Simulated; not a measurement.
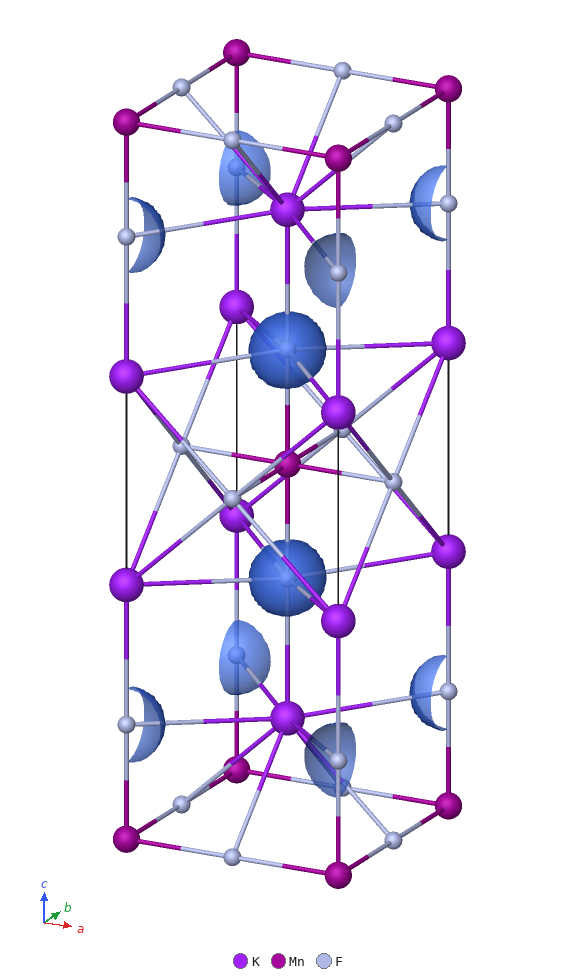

The picture shows: K2MnF4. Density of the Kohn–Sham states from −22.26 to −22.06 eV about the valence-band maximum (a separate group of bands (semicore or deep states)), scaled to one electron a cell: blue surface at 0.1 1/Å³, in the conventional cell seen at an oblique angle.

Space group I4/mmm; the calculation finds a residual pressure of about 4 GPa at this fixed cell; spin-polarised. Net moment 5.0 μB in the 7-atom cell of the calculation; other magnetic orders weren't tried. Effective Hubbard U: 3.9 eV on Mn d. The cell comes from a database of computed structures, not from a measurement.

Method: DFT PBE+U, scalar-relativistic, plane waves, PAW.

In a PAW calculation such maps are meaningful between the atoms, not at the nuclei.

> Describe these states.

Löwdin projections on the PAW files' atomic orbitals give F 2s (over 95 %).
In space (atomic cells sized by Bader volumes) the density divides as F over 95 %, K little and Mn little.
It nearly vanishes midway along the shortest F–Mn contact.
It nearly vanishes midway along the shortest F–K contact.
The group holds 4 electrons when full, in the cell of the calculation (7 atoms).
Little of the density lies between the atoms' surroundings.

Of two timed runs behind this (inputs of 7 atoms), the shorter took 22 s of wall time and the longer 86 s, on 2 threads of Arm Neoverse N1. Launch command: `dft run input.yaml --threads 2 --pin off --max-ram 4096MiB --backend cpu --events-out ev --progress --plain --runs-dir out`. The hosts were shared, so the times are rough. The program was a development build.
